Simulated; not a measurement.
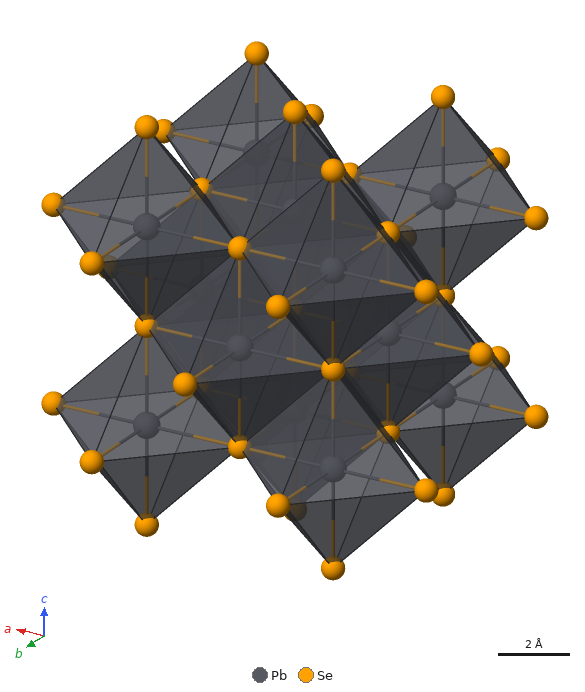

Reference structure: a symmetric starting cell of PbSe. Style: polyhedral. Shown: the conventional cell (4 times the calculation's cell), from a free direction. Lengths and directions refer to the drawn axes.

Level of theory: DFT PBE, scalar-relativistic, plane waves, PAW. Settings: plane-wave cutoff 420 eV; k-point mesh 10 × 10 × 10; occupations gaussian; smearing width 0.05 eV; no spin polarisation.

The variant: All lengths are scaled by +1.6 % (volume +5.0 %), the atoms keeping their fractional coordinates. No relaxation follows. The starting cell wasn't computed here and needn't be at equilibrium, so the pressure needn't be due to the change alone.

Input
```yaml
crystal:
  lattice:
    - [0.0, 3.1122773955, 3.1122773955]
    - [3.1122773955, 0.0, 3.1122773955]
    - [3.1122773955, 3.1122773955, 0.0]
  atoms:
    - { symbol: Pb, position: [0.0, 0.0, 0.0] }
    - { symbol: Se, position: [0.5, 0.5, 0.5] }
basis:
  ecutwfc: 420
kpoints:
  mp_grid: { grid: [10, 10, 10] }
hamiltonian:
  xc: pbe
scf:
  occupations: { method: gaussian, width: 0.05 }
output:
  forces: true
  stress: true
  eigenvalues: true
  populations: true
```

Launched with:
```bash
dft run input.yaml --threads 1 --pin off --max-ram 1331MiB --backend cpu --events-out ev --progress --plain --runs-dir out
```

### What is the effect?

The pressure is −0.1 GPa (not all of it need come from the change, since the unchanged cell can be under pressure at this level too). All forces vanish by symmetry. Some distances before and after: Pb–Se 3.062 → 3.112 Å. The space group stays Fm-3m (No. 225).

The changed structure in the same view:

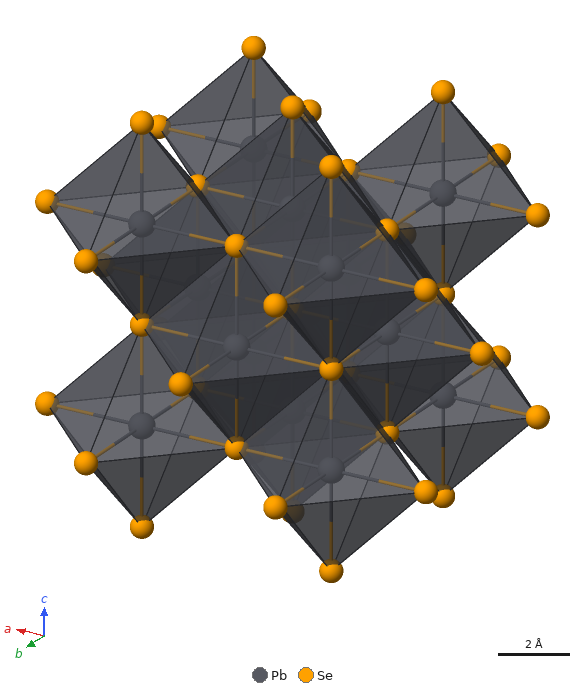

The PBE single point behind this (2 atoms in its input) took 9.4 s of wall time on one thread (processor not recorded). The program was a development build.
